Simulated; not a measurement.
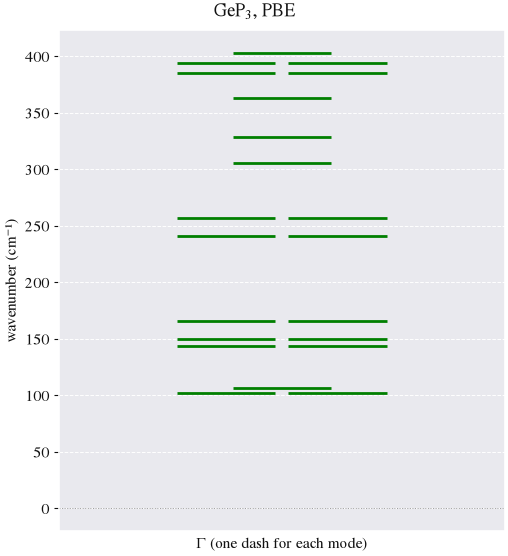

Zone-centre optical phonon frequencies (the three acoustic modes are left out) for GeP₃, space group R-3m (No. 166).

No frequency is imaginary, so the structure is stable to these displacements (zone-boundary modes weren't tested here). The highest mode lies at 403.1 cm⁻¹. The optical modes lie at 102.0 (×2), 106.3, 143.9, 145.9, 150.1 (×2), 165.4 (×2), 240.5 (×2), 256.6 (×2), 305.2, 328.3, 362.9, 384.8 (×2), 393.9 (×2), 403.1 cm⁻¹.

Computed with an electronic-structure code: harmonic phonon frequencies at the zone centre with atoms at rest in the given cell, without the long-range term of polar modes, the three translations left out, imaginary frequencies are negative; plane waves with PAW datasets, Γ-centred k mesh. Level: PBE, no spin polarisation.

wave cutoff 420 eV; k mesh 6×6×6; occupations Fermi–Dirac; smearing width 0.15 eV; pressure 0 GPa; phonon method linear response.

Starting cell:
```
Ge P
1.0
     3.55584    2.05296    3.34749
    -3.55584    2.05296    3.34749
     0.00000   -4.10593    3.34749
Ge P
2 6
Direct
  0.26174 0.26174 0.26174
  0.73826 0.73826 0.73826
  0.78740 0.26363 0.78740
  0.78740 0.78740 0.26363
  0.26363 0.78740 0.78740
  0.21260 0.73637 0.21260
  0.73637 0.21260 0.21260
  0.21260 0.21260 0.73637
```

Note: metal sensitive to the k mesh.

Input of the run:
```
crystal:
  lattice:
    - [3.5558375622, 2.0529637738, 3.3474860641]
    - [-3.5558375622, 2.0529637738, 3.3474860641]
    - [0.0, -4.1059275475, 3.3474860641]
  atoms:
    - { symbol: Ge, position: [0.2617447287, 0.2617447287, 0.2617447287] }
    - { symbol: Ge, position: [0.7382552713, 0.7382552713, 0.7382552713] }
    - { symbol: P, position: [0.787398469, 0.2636286727, 0.787398469] }
    - { symbol: P, position: [0.787398469, 0.787398469, 0.2636286727] }
    - { symbol: P, position: [0.2636286727, 0.787398469, 0.787398469] }
    - { symbol: P, position: [0.212601531, 0.7363713273, 0.212601531] }
    - { symbol: P, position: [0.7363713273, 0.212601531, 0.212601531] }
    - { symbol: P, position: [0.212601531, 0.212601531, 0.7363713273] }
basis:
  ecutwfc: 420
kpoints:
  mp_grid: { grid: [6, 6, 6] }
hamiltonian:
  xc: pbe
scf:
  occupations: { method: fermi_dirac, width: 0.15 }
output:
  eigenvalues: true
phonons:
  method: dfpt
  eigenvectors: true
```

Command:
```bash
dft run input.yaml --threads 1 --pin off --max-ram 2560MiB --backend cpu --events-out ev --progress --plain --runs-dir out
```

Run time: the PBE phonon run behind this took 5.4 min on one thread of Intel Xeon Platinum 8488C (Sapphire Rapids), with a peak memory of 2 GiB. The host was shared, and the program was a development build.
